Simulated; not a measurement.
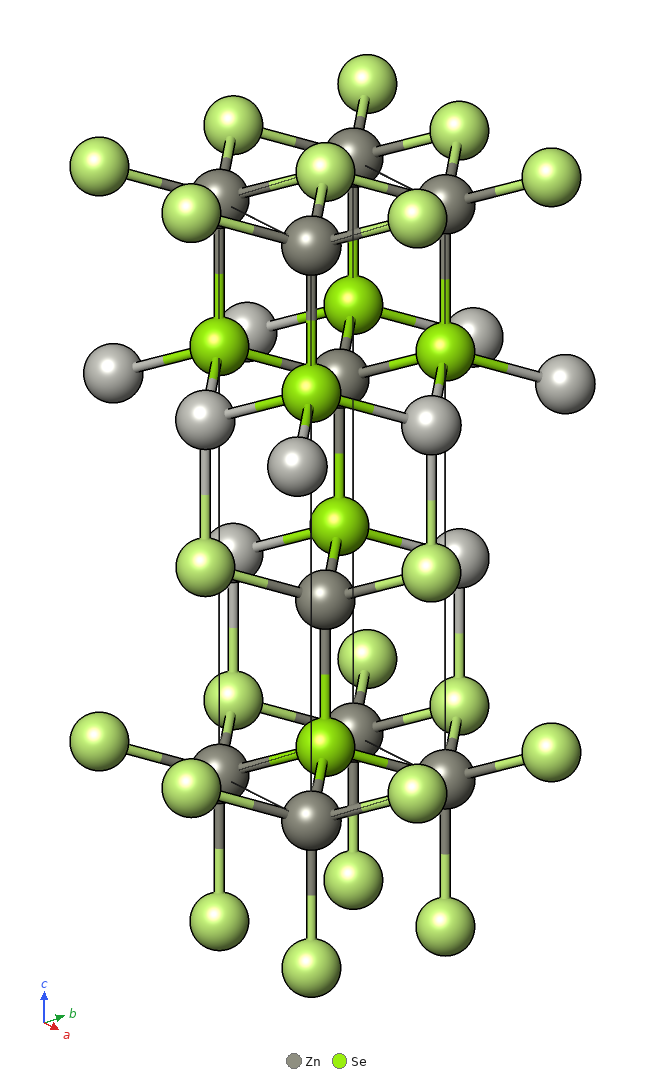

The figure gives a ball-and-stick picture of the atoms, viewed slightly off an axis. The edges of the conventional unit cell are marked. Bonded atoms from the next cells complete the picture, in fainter colours.

Characterise what is shown.

Formula: ZnSe. Space group: R3m (No. 160). Lattice: rhombohedral (trigonal R). Counting shared atoms by their share gives 3 Zn, 3 Se, or 6 atoms. The neighbours of Zn are four Se in a distorted tetrahedral arrangement. The coordination shell of Se holds four Zn in a distorted tetrahedral arrangement. The bonds build a three-dimensional framework.

Origin of the cell: a structure as deposited in the Crystallography Open Database. The cell was then strained or its atoms displaced on purpose. It was run through an electronic-structure code as a DFT input.

The PBEsol single point behind this (2 atoms in its input) took 6 s (wall time) on one thread (processor not recorded). The program was a development build.
